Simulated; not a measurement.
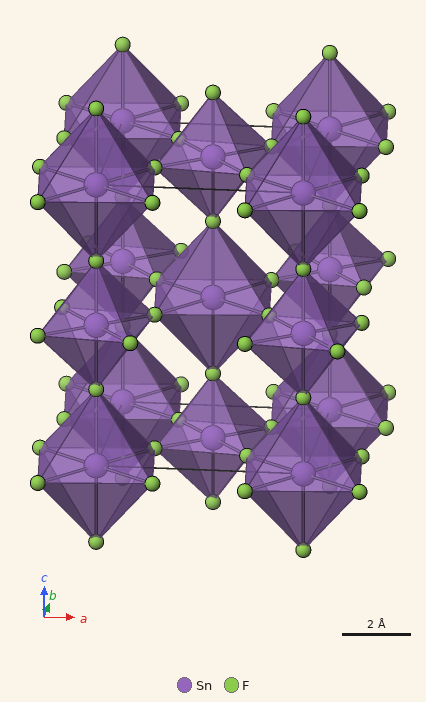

Fig. 1: The starting structure (polyhedral view of the cell 2 times as large as that of the calculation, set on its symmetry axes, seen at an oblique angle; polyhedra are completed across the faces of the cell).

# SnF₃: nudged elastic band

The run: nudged elastic band of SnF₃ (8 atoms in the cell). Method and program: DFT PBE+D3(BJ), scalar-relativistic, plane waves, PAW, no spin polarisation.

The structure derives from an entry of the Crystallography Open Database. It belongs to a series of runs on one base structure; here: band between the two distorted minima.

The input
```yaml
crystal:
  lattice:
    - [0.0, 4.3832362578, 4.3832362578]
    - [4.3832362578, 0.0, 4.3832362578]
    - [4.3832362578, 4.3832362578, 0.0]
  atoms:
    - { symbol: Sn, position: [0.0, 0.0, 0.0] }
    - { symbol: Sn, position: [0.5, 0.5, 0.5] }
    - { symbol: F, position: [0.6975065469, 0.3024934531, 0.2433308084] }
    - { symbol: F, position: [0.2433308084, 0.7566691916, 0.3024934531] }
    - { symbol: F, position: [0.3024934531, 0.6975065469, 0.7566691916] }
    - { symbol: F, position: [0.7566691916, 0.2433308084, 0.6975065469] }
    - { symbol: F, position: [0.2712576207, 0.2712576207, 0.7287423793] }
    - { symbol: F, position: [0.7287423793, 0.7287423793, 0.2712576207] }
basis:
  ecutwfc: 420
kpoints:
  mp_grid: { grid: [6, 6, 6] }
hamiltonian:
  xc: pbe
  dispersion: d3bj
scf:
  occupations: { method: gaussian, width: 0.05 }
output:
  forces: true
neb:
  images: 1
  f_tol: 0.05
  max_iterations: 60
  order_check: false
  final_atoms:
    - { symbol: Sn, position: [0.0, 0.0, 0.0] }
    - { symbol: Sn, position: [0.5, 0.5, 0.5] }
    - { symbol: F, position: [0.7566692565, 0.2433307435, 0.3024934593] }
    - { symbol: F, position: [0.3024934593, 0.6975065407, 0.2433307435] }
    - { symbol: F, position: [0.2433307435, 0.7566692565, 0.6975065407] }
    - { symbol: F, position: [0.6975065407, 0.3024934593, 0.7566692565] }
    - { symbol: F, position: [0.2712576526, 0.2712576526, 0.7287423474] }
    - { symbol: F, position: [0.7287423474, 0.7287423474, 0.2712576526] }
  climbing: false
```

Machine: 2 threads of Arm Neoverse V2, 24 GiB of memory available, shared host.

Run as:
```bash
dft run input.yaml --threads 2 --pin off --max-ram 5120MiB --backend cpu --events-out ev --progress --plain --runs-dir out
```

Log
```
Warning: neb: disabling space-group detection — the band's intermediate images generally break the endpoint symmetry, so no spatial operation reduces the k-mesh or symmetrises the density, except that a semilocal band can use its path's symmetry ahead of convergence; time reversal is kept, so that k and −k are solved as one point where they differ and the mesh holds both, and exact exchange and, on two spinor components, a DFT+U term hold to it where the run has them: on two components no moment then forms, and a state that bears one, which a typed moment (crystal.atoms[].spin; refused beside efield: under a hybrid functional) reaches, can lie lower, under hf by electronvolts; crystal.symmetry.detect: false (a key that needs symmetry detection or time reversal refuses this as the deck is read) with time_reversal: false beside it drops time reversal too
Engine: dft, aarch64-unknown-linux-gnu
Pseudopotentials: kind: paw
Pseudopotential: Sn, paw, valence charge 14, recommended cutoff 420 eV (normal), Sn.paw
Pseudopotential: F, paw, valence charge 7, recommended cutoff 420 eV (normal), F.paw
Functional definition: PBE
  parameter kappa = 0.804
  parameter beta = 0.06672455060314922
  exchange = pbe_x(kappa = kappa, mu = beta*pi^2/3)
  correlation = pbe_c(beta = beta)
NEB image 0
Crystal: 8 atoms, lattice volume = 168.428 Å³
Basis set: ecut = 420 eV, 3287 PW (Γ), exchange–correlation on 90×90×90 points (8 copies of the dense FFT grid, shifted against one another)
Bands: 43, of which v1, the nominal top of the filled ones, is band 35 counted from 1 (34 counted from 0)
Symmetry: 1 space group operations
k-points: 112 of 216 (time reversal used)
Non-local potential: Sn, projectors of the file, l = 0: 2, l = 1: 2, l = 2: 2, l = 3: 2
Non-local potential: F, projectors of the file, l = 0: 2, l = 1: 2, l = 2: 1
PAW form: soft (Blöchl's): semilocal exchange-correlation on the pseudo side does not see the compensation charge
PAW one-centre angular grid: Sn, 590 points (default); XC on 64 Gauss nodes
PAW one-centre angular grid: F, 110 points (default); XC on 64 Gauss nodes
Initial density: superposition of atomic densities (neutral atoms: chi_scale 0, normalization atom), corrected by the library's trained network
Initial wavefunctions: pseudopotential atomic-orbital guess
Functional: x = pbe(κ = 0.804, μ = 0.2195149727645171), c = pbe(β = 0.06672455060314922)
SCF iter   1: F=—  HF=-16901.903679 eV  |F-HF|=—  |Δ(HF+E_count)|=         —  Δρ=1.58e-3  dr2=4.34e-3  ethr=1.77e-3  ⟨swp⟩=6.1  Hψ=20028  notcnv=0  defer=54
preconditioner: auto → Resta (q_TF=auto, 2.357 Å⁻¹)  ε∞=2.6  [insulator: Δε(μ)=2.844 eV  Ē_g=18.644 eV  σ=0.050 eV  W_gap=1.00  n_scr=26 (ndim 8)  ℏωp=23.9 eV  f_vac=0.356  D(μ)=0.00/eV (n_scr^D=0)  ε∞_Penn≈2.6  vacuum switching on, ρ_ref=2.5e-2 e/Å³]
SCF iter   2: F=—  HF=-16901.905938 eV  |F-HF|=—  |Δ(HF+E_count)|=   2.26e-3  Δρ=8.03e-4  dr2=8.42e-4  ethr=6.20e-6  ⟨swp⟩=2.3  Hψ=10162  notcnv=0  defer=402
SCF iter   3: F=—  HF=-16901.905901 eV  |F-HF|=—  |Δ(HF+E_count)|=   3.79e-5  Δρ=3.35e-4  dr2=1.79e-4  ethr=1.20e-6  ⟨swp⟩=2.0  Hψ=6589  notcnv=0  defer=402
SCF iter   4: F=—  HF=-16901.905819 eV  |F-HF|=—  |Δ(HF+E_count)|=   8.16e-5  Δρ=6.89e-5  dr2=8.37e-6  ethr=2.56e-7  ⟨swp⟩=2.0  Hψ=6685  notcnv=0  defer=402
SCF iter   5: F=—  HF=-16901.905907 eV  |F-HF|=—  |Δ(HF+E_count)|=   8.85e-5  Δρ=2.15e-5  dr2=7.63e-7  ethr=1.20e-8  ⟨swp⟩=2.9  Hψ=8130  notcnv=0  defer=402
SCF iter   6: F=-16901.905908 eV  HF=-16901.905908 eV  |F-HF|=4.53e-9  |Δ(HF+E_count)|=   1.03e-7  Δρ=5.65e-6  dr2=3.98e-8  ethr=1.43e-10  ⟨swp⟩=6.0  Hψ=18988  notcnv=0
SCF 1 converged in 6 iterations: F = -16901.905908 eV  dr2 = 3.98e-8
  greatest PAW one-centre occupation: 0.996 electrons in one spin orbital (limit 2), on the Sn atom at site 1 (counted from 0), in its partial waves of l = 2
NSCF: frozen V_eff on 112 k-points
NEB image 2
SCF iter   1: F=—  HF=-16901.903602 eV  |F-HF|=—  |Δ(HF+E_count)|=         —  Δρ=1.58e-3  dr2=4.34e-3  ethr=1.77e-3  ⟨swp⟩=6.1  Hψ=19994  notcnv=0  defer=57
SCF iter   2: F=—  HF=-16901.905930 eV  |F-HF|=—  |Δ(HF+E_count)|=   2.33e-3  Δρ=8.02e-4  dr2=8.40e-4  ethr=6.20e-6  ⟨swp⟩=2.3  Hψ=10165  notcnv=0  defer=403
SCF iter   3: F=—  HF=-16901.905894 eV  |F-HF|=—  |Δ(HF+E_count)|=   3.57e-5  Δρ=3.35e-4  dr2=1.79e-4  ethr=1.20e-6  ⟨swp⟩=2.0  Hψ=6590  notcnv=0  defer=403
SCF iter   4: F=—  HF=-16901.905813 eV  |F-HF|=—  |Δ(HF+E_count)|=   8.18e-5  Δρ=6.91e-5  dr2=8.37e-6  ethr=2.55e-7  ⟨swp⟩=2.0  Hψ=6684  notcnv=0  defer=403
SCF iter   5: F=—  HF=-16901.905907 eV  |F-HF|=—  |Δ(HF+E_count)|=   9.50e-5  Δρ=2.15e-5  dr2=7.59e-7  ethr=1.20e-8  ⟨swp⟩=2.9  Hψ=8114  notcnv=0  defer=403
SCF iter   6: F=-16901.905908 eV  HF=-16901.905908 eV  |F-HF|=8.26e-9  |Δ(HF+E_count)|=   1.03e-7  Δρ=5.99e-6  dr2=4.39e-8  ethr=1.43e-10  ⟨swp⟩=6.0  Hψ=18989  notcnv=0
SCF 2 converged in 6 iterations: F = -16901.905908 eV  dr2 = 4.39e-8
NSCF: frozen V_eff on 112 k-points
NEB end point (image 0): max|allowed force component| = 1.221e-3 eV/Å (the criterion of neb.relax_end_points is 1.000e-2)
NEB end point (image 2): max|allowed force component| = 1.222e-3 eV/Å (the criterion of neb.relax_end_points is 1.000e-2)
NEB image 1
SCF iter   1: F=—  HF=-16901.892145 eV  |F-HF|=—  |Δ(HF+E_count)|=         —  Δρ=1.58e-3  dr2=4.35e-3  ethr=1.77e-3  ⟨swp⟩=6.2  Hψ=20422  notcnv=0  defer=55
preconditioner: auto → Resta (q_TF=auto, 2.357 Å⁻¹)  ε∞=2.6  [insulator: Δε(μ)=2.904 eV  Ē_g=18.725 eV  σ=0.050 eV  W_gap=1.00  n_scr=26 (ndim 8)  ℏωp=23.9 eV  f_vac=0.362  D(μ)=0.00/eV (n_scr^D=0)  ε∞_Penn≈2.6  vacuum switching on, ρ_ref=2.5e-2 e/Å³]
SCF iter   2: F=—  HF=-16901.894463 eV  |F-HF|=—  |Δ(HF+E_count)|=   2.32e-3  Δρ=7.71e-4  dr2=7.93e-4  ethr=6.21e-6  ⟨swp⟩=2.2  Hψ=10159  notcnv=0  defer=384
SCF iter   3: F=—  HF=-16901.894543 eV  |F-HF|=—  |Δ(HF+E_count)|=   7.97e-5  Δρ=3.12e-4  dr2=1.64e-4  ethr=1.13e-6  ⟨swp⟩=2.0  Hψ=6661  notcnv=0  defer=384
SCF iter   4: F=—  HF=-16901.894457 eV  |F-HF|=—  |Δ(HF+E_count)|=   8.58e-5  Δρ=6.73e-5  dr2=7.96e-6  ethr=2.34e-7  ⟨swp⟩=2.0  Hψ=6765  notcnv=0  defer=384
SCF iter   5: F=—  HF=-16901.894544 eV  |F-HF|=—  |Δ(HF+E_count)|=   8.63e-5  Δρ=1.98e-5  dr2=6.87e-7  ethr=1.14e-8  ⟨swp⟩=3.0  Hψ=8342  notcnv=0  defer=384
SCF iter   6: F=-16901.894544 eV  HF=-16901.894544 eV  |F-HF|=6.26e-9  |Δ(HF+E_count)|=   5.31e-8  Δρ=5.53e-6  dr2=3.84e-8  ethr=1.43e-10  ⟨swp⟩=6.0  Hψ=18983  notcnv=0
SCF 3 converged in 6 iterations: F = -16901.894544 eV  dr2 = 3.84e-8
  greatest PAW one-centre occupation: 0.997 electrons in one spin orbital (limit 2), on the Sn atom at site 1 (counted from 0), in its partial waves of l = 2
NEB iter   1: max|band force component| = 2.187e-1 eV/Å  barrier→ = 0.0114 eV  barrier← = 0.0114 eV  Δτ_max = 0.0086 Å  (18 SCF iters)
NEB image 1
Initial density: handed on by an earlier stage of this run
Initial wavefunctions: those handed on with the density
iter 1 solved again at ethr=8.93e-7 eV; its pass at ethr=3.10e-3 eV (dr2=6.25e-4 eV) is discarded
SCF iter   1: F=—  HF=-16901.899244 eV  |F-HF|=—  |Δ(HF+E_count)|=         —  Δρ=1.49e-3  dr2=6.53e-4  ethr=8.93e-7  ⟨swp⟩=2.0  Hψ=19554  notcnv=0
preconditioner: auto → Resta (q_TF=auto, 2.357 Å⁻¹)  ε∞=2.6  [insulator: Δε(μ)=2.819 eV  Ē_g=18.696 eV  σ=0.050 eV  W_gap=1.00  n_scr=26 (ndim 8)  ℏωp=23.9 eV  f_vac=0.363  D(μ)=0.00/eV (n_scr^D=0)  ε∞_Penn≈2.6]
SCF iter   2: F=—  HF=-16901.899244 eV  |F-HF|=—  |Δ(HF+E_count)|=   4.16e-8  Δρ=6.96e-4  dr2=1.02e-4  ethr=8.93e-7  ⟨swp⟩=2.0  Hψ=6628  notcnv=0
SCF iter   3: F=—  HF=-16901.899275 eV  |F-HF|=—  |Δ(HF+E_count)|=   3.09e-5  Δρ=2.88e-4  dr2=1.90e-5  ethr=1.45e-7  ⟨swp⟩=2.2  Hψ=8757  notcnv=0
SCF iter   4: F=—  HF=-16901.899376 eV  |F-HF|=—  |Δ(HF+E_count)|=   1.01e-4  Δρ=1.92e-5  dr2=4.75e-7  ethr=2.72e-8  ⟨swp⟩=2.3  Hψ=6896  notcnv=0
SCF iter   5: F=—  HF=-16901.899376 eV  |F-HF|=—  |Δ(HF+E_count)|=   6.31e-9  Δρ=1.19e-5  dr2=1.45e-7  ethr=1.43e-10  ⟨swp⟩=5.6  Hψ=18449  notcnv=0
SCF iter   6: F=-16901.899376 eV  HF=-16901.899376 eV  |F-HF|=1.73e-8  |Δ(HF+E_count)|=   1.48e-8  Δρ=4.80e-6  dr2=2.88e-8  ethr=1.43e-10  ⟨swp⟩=5.0  Hψ=16814  notcnv=0
SCF 4 converged in 6 iterations: F = -16901.899376 eV  dr2 = 2.88e-8
NEB iter   2: max|band force component| = 6.267e-2 eV/Å  barrier→ = 0.0065 eV  barrier← = 0.0065 eV  Δτ_max = 0.0038 Å  (6 SCF iters)
NEB image 1
iter 1 solved again at ethr=1.54e-7 eV; its pass at ethr=3.10e-3 eV (dr2=1.08e-4 eV) is discarded
SCF iter   1: F=—  HF=-16901.899841 eV  |F-HF|=—  |Δ(HF+E_count)|=         —  Δρ=6.78e-4  dr2=1.10e-4  ethr=1.54e-7  ⟨swp⟩=2.0  Hψ=19132  notcnv=0
preconditioner: auto → Resta (q_TF=auto, 2.357 Å⁻¹)  ε∞=2.6  [insulator: Δε(μ)=2.787 eV  Ē_g=18.695 eV  σ=0.050 eV  W_gap=1.00  n_scr=26 (ndim 8)  ℏωp=23.9 eV  f_vac=0.363  D(μ)=0.00/eV (n_scr^D=0)  ε∞_Penn≈2.6]
SCF iter   2: F=—  HF=-16901.899856 eV  |F-HF|=—  |Δ(HF+E_count)|=   1.47e-5  Δρ=3.32e-4  dr2=2.54e-5  ethr=1.54e-7  ⟨swp⟩=2.0  Hψ=6063  notcnv=0
SCF iter   3: F=—  HF=-16901.899959 eV  |F-HF|=—  |Δ(HF+E_count)|=   1.03e-4  Δρ=9.46e-5  dr2=4.90e-6  ethr=3.63e-8  ⟨swp⟩=2.2  Hψ=7035  notcnv=0
SCF iter   4: F=—  HF=-16901.899959 eV  |F-HF|=—  |Δ(HF+E_count)|=   3.76e-7  Δρ=1.30e-5  dr2=1.83e-7  ethr=7.00e-9  ⟨swp⟩=2.3  Hψ=7905  notcnv=0
SCF iter   5: F=-16901.899959 eV  HF=-16901.899959 eV  |F-HF|=4.54e-8  |Δ(HF+E_count)|=   2.14e-8  Δρ=8.74e-6  dr2=7.91e-8  ethr=1.43e-10  ⟨swp⟩=5.0  Hψ=16948  notcnv=0
SCF 5 converged in 5 iterations: F = -16901.899959 eV  dr2 = 7.91e-8
NEB image 1
NSCF: frozen V_eff on 112 k-points
the band table was solved once a step of the walk had ended and its energy, with any forces and stress, was formed, with the checks that follow a solve (21285 applications of the Hamiltonian). They found nothing against the state; the energy, forces and stress were not computed again (output.eigenvalues in the input reference)
NEB iter   3: max|band force component| = 1.041e-2 eV/Å  barrier→ = 0.0059 eV  barrier← = 0.0059 eV  Δτ_max = 0.0000 Å  (5 SCF iters)
```

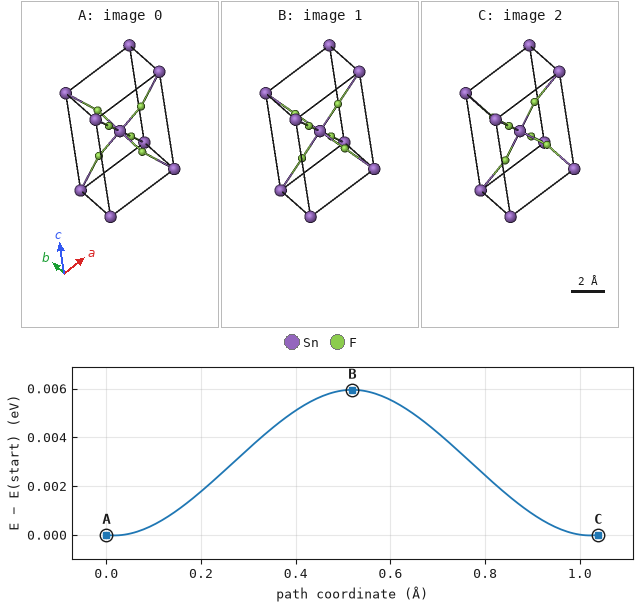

Fig. 2: Images of the last band (counted from 0; ball-and-stick, reduced simulation cell, seen slightly off an axis) above the energy along the path; the line is a cubic interpolation that uses the forces. The highest image is number 1, 0.006 eV above the start and 0.006 eV above the end; start and end have the same energy. The path is 1.04 Å long, and F3 moves most (0.52 Å). The band converged in 3 iterations.

```
SCF converged after 5 iterations
Free energy (F): -16901.899959 eV
Harris-Foulkes:  -16901.899959 eV  (|F-HF|=4.54e-8)
Internal energy: -16901.899959 eV  (E = F + TS)
E sigma→0 (E₀):  -16901.899959 eV
Fermi energy:    2.374481 eV
--- Per-component energies (eV) ---
  E_band       = -735.539650
  E_kinetic    = 1607.721357
  E_local      = -7848.429361  (includes V_loc(G=0)·N_el)
  E_nonlocal   = 377.924906
  E_hartree    = 3521.797026
  E_xc         = -1239.082175
  E_vxc        = -799.477556  (∫ρ·V_xc dr)
  E_paw        = -9482.588480  (= ΣΔE_a)
  E_vpaw       = -1116.883749  (= ΣTr[D̂ρ^β])
  E_aug_tail   = 0.012429  (compensation charges beyond the density's cutoff)
  E_ewald      = -3838.645399
  E_disp       = -0.610261  (pairwise vdW)
  E_smearing   = -0.000000  (= −TS)
  E_closure    = 0.000000  (closes the sum)
  Σ components = -16901.899959   (vs F -16901.899959, Δ=0.00e0)
--- Forces (eV/Å), atoms counted from 1 ---
  atom   1  Sn    -0.00000012     0.00000003     0.00000016
  atom   2  Sn    -0.00000039    -0.00000015     0.00000028
  atom   3  F     -0.00327198     0.00000001    -0.00000006
  atom   4  F     -0.00000001    -0.00327229    -0.00000005
  atom   5  F      0.00327258    -0.00000002    -0.00000006
  atom   6  F      0.00000002     0.00327252    -0.00000006
  atom   7  F      0.00000001    -0.00000000     0.01040683
  atom   8  F      0.00000002     0.00000000    -0.01040699
  max |Σ_I F_I| component: 1.35e-7 eV/Å
--- Band table (eV; the first three rows and the last of 112) ---
  k-point 0: bands = ["-21.9015", "-21.8973", "-21.5664", "-21.0679", "-21.0679", "-21.0642", "-19.4461", "-19.4461", "-19.4460", "-19.0568", "-19.0561", "-18.8887", "-18.8885", "-18.8885", "-18.2286", "-18.2274", "-7.4455", "-4.5261", "-4.5261", "-4.5244", "-2.5518", "-2.5503", "-2.5503", "-2.3305", "-2.3302", "-1.9147", "-1.9138", "-1.9138", "-1.7925", "-1.7912", "-1.7912", "-1.3720", "-1.3334", "-1.3324", "-1.3324", "5.9176", "6.3882", "6.3882", "6.3918", "8.1233", "10.2264", "11.1789", "11.1831"]
  k-point 1: bands = ["-21.8955", "-21.8913", "-21.5526", "-21.0851", "-21.0845", "-21.0811", "-19.4461", "-19.4461", "-19.4460", "-19.0050", "-19.0045", "-18.8887", "-18.8885", "-18.8885", "-18.2724", "-18.2711", "-7.3186", "-4.8191", "-4.4242", "-4.4231", "-2.5443", "-2.5306", "-2.5297", "-2.4425", "-2.4424", "-2.1784", "-1.9212", "-1.9200", "-1.8131", "-1.8116", "-1.7722", "-1.3749", "-1.3743", "-1.3548", "-0.7995", "5.1065", "6.5599", "6.5624", "7.1363", "8.1947", "10.0710", "10.8950", "10.8976"]
  k-point 2: bands = ["-21.8831", "-21.8788", "-21.5216", "-21.1193", "-21.1192", "-21.1159", "-19.4460", "-19.4460", "-19.4459", "-18.8888", "-18.8885", "-18.8885", "-18.8780", "-18.8779", "-18.3841", "-18.3823", "-6.9688", "-5.4523", "-4.1655", "-4.1640", "-2.7939", "-2.7937", "-2.5226", "-2.4021", "-2.4011", "-2.3761", "-1.9952", "-1.9939", "-1.8100", "-1.8083", "-1.7240", "-1.4523", "-1.4517", "-1.4067", "0.0284", "4.2000", "6.9303", "6.9334", "7.7505", "8.4680", "9.9888", "10.4075", "10.4103"]
  k-point 111: bands = ["-21.8766", "-21.8722", "-21.5040", "-21.1386", "-21.1362", "-21.1336", "-19.4460", "-19.4460", "-19.4459", "-18.8888", "-18.8885", "-18.8885", "-18.7863", "-18.7855", "-18.4692", "-18.4667", "-6.6429", "-5.9011", "-3.9759", "-3.9740", "-3.0160", "-3.0152", "-2.4813", "-2.4663", "-2.3267", "-2.3255", "-2.0708", "-2.0698", "-1.7924", "-1.7907", "-1.6928", "-1.4909", "-1.4903", "-1.4397", "0.4477", "3.7672", "7.1362", "7.1397", "7.8963", "8.6847", "10.1384", "10.1729", "10.1759"]
this run last wrote the band of iteration 3 to [file]
--- NEB band (3 images, 3 band iterations, 29 SCF iterations) ---
  forward barrier  = 0.005949 eV
  backward barrier = 0.005949 eV
  lagrangian_above_aufbau_ev (what the smearing adds, to first order; not taken off the barriers): saddle image -0.000000 eV, end points -0.000000 and -0.000000 eV
  energies are F+E_penalty+E_count in eV, relative to image 0
  image     s (Å)  Δ vs image 0  max|band force component| (eV/Å)
      0    0.0000      0.000000                                 —
  *   1    0.5192      0.005949                          1.041e-2
      2    1.0385      0.000000                                 —
  highest-image geometry (image 1):
  cell:  # Å, volume = 168.4281 Å³
    - [0.0, 4.3832362578, 4.3832362578]
    - [4.3832362578, 0.0, 4.3832362578]
    - [4.3832362578, 4.3832362578, 0.0]
  atoms:
    - { symbol: Sn, position: [-1.278285949645121e-8, 8.81987872795365e-11, 1.4593584214321442e-8] }
    - { symbol: Sn, position: [0.4999999959513661, 0.49999999971486675, 0.5000000060657817] }
    - { symbol: F, position: [0.7285004878009469, 0.271499516776247, 0.2714995457925852] }
    - { symbol: F, position: [0.27149955454576186, 0.7285004496465275, 0.2714995119574787] }
    - { symbol: F, position: [0.27149951667599814, 0.7285004868392546, 0.7285004483446192] }
    - { symbol: F, position: [0.7285004540549178, 0.27149954985215596, 0.7285004795241266] }
    - { symbol: F, position: [0.2713735776219691, 0.27137357420021135, 0.7286264209637743] }
    - { symbol: F, position: [0.7286264261318991, 0.7286264228825383, 0.2713735727580502] }
```

The last band as extended XYZ (Å, eV, eV/Å)
```
8
Lattice="0.0000 4.3832 4.3832 4.3832 0.0000 4.3832 4.3832 4.3832 0.0000" Properties=species:S:1:pos:R:3:forces:R:3 image=0 energy=-16901.90591
Sn    0.0000    0.0000    0.0000    0.0000   0.0000   0.0000
Sn    4.3832    4.3832    4.3832    0.0000   0.0000   0.0000
F     2.3925    4.1239    4.3832   -0.0003   0.0012   0.0000
F     4.6426    2.3925    4.3832   -0.0012  -0.0003   0.0000
F     6.3740    4.6426    4.3832    0.0003  -0.0012   0.0000
F     4.1239    6.3740    4.3832    0.0012   0.0003   0.0000
F     4.3832    4.3832    2.3780    0.0000   0.0000   0.0002
F     4.3832    4.3832    6.3885    0.0000   0.0000  -0.0002
8
Lattice="0.0000 4.3832 4.3832 4.3832 0.0000 4.3832 4.3832 4.3832 0.0000" Properties=species:S:1:pos:R:3:forces:R:3 image=1 energy=-16901.89996
Sn    0.0000    0.0000    0.0000    0.0000   0.0000   0.0000
Sn    4.3832    4.3832    4.3832    0.0000   0.0000   0.0000
F     2.3801    4.3832    4.3832   -0.0033   0.0000   0.0000
F     4.3832    2.3801    4.3832    0.0000  -0.0033   0.0000
F     6.3864    4.3832    4.3832    0.0033   0.0000   0.0000
F     4.3832    6.3864    4.3832    0.0000   0.0033   0.0000
F     4.3832    4.3832    2.3790    0.0000   0.0000   0.0104
F     4.3832    4.3832    6.3875    0.0000   0.0000  -0.0104
8
Lattice="0.0000 4.3832 4.3832 4.3832 0.0000 4.3832 4.3832 4.3832 0.0000" Properties=species:S:1:pos:R:3:forces:R:3 image=2 energy=-16901.90591
Sn    0.0000    0.0000    0.0000    0.0000   0.0000   0.0000
Sn    4.3832    4.3832    4.3832    0.0000   0.0000   0.0000
F     2.3925    4.6426    4.3832   -0.0003  -0.0012   0.0000
F     4.1239    2.3925    4.3832    0.0012  -0.0003   0.0000
F     6.3740    4.1239    4.3832    0.0003   0.0012   0.0000
F     4.6426    6.3740    4.3832   -0.0012   0.0003   0.0000
F     4.3832    4.3832    2.3780    0.0000   0.0000   0.0002
F     4.3832    4.3832    6.3885    0.0000   0.0000  -0.0002
```

Summary

| quantity | value |
| --- | --- |
| outcome | converged |
| barrier, forward | 0.006 eV |
| barrier, backward | 0.006 eV |
| space group of the start (tolerance 0.01 Å) | I4/m (87) |
| electrons treated | 70 |
| wall time | 2.3 min (CPU time 4.7 min) |
| peak memory | 1.3 GiB |

Remarks

The order of the saddle point was not checked.
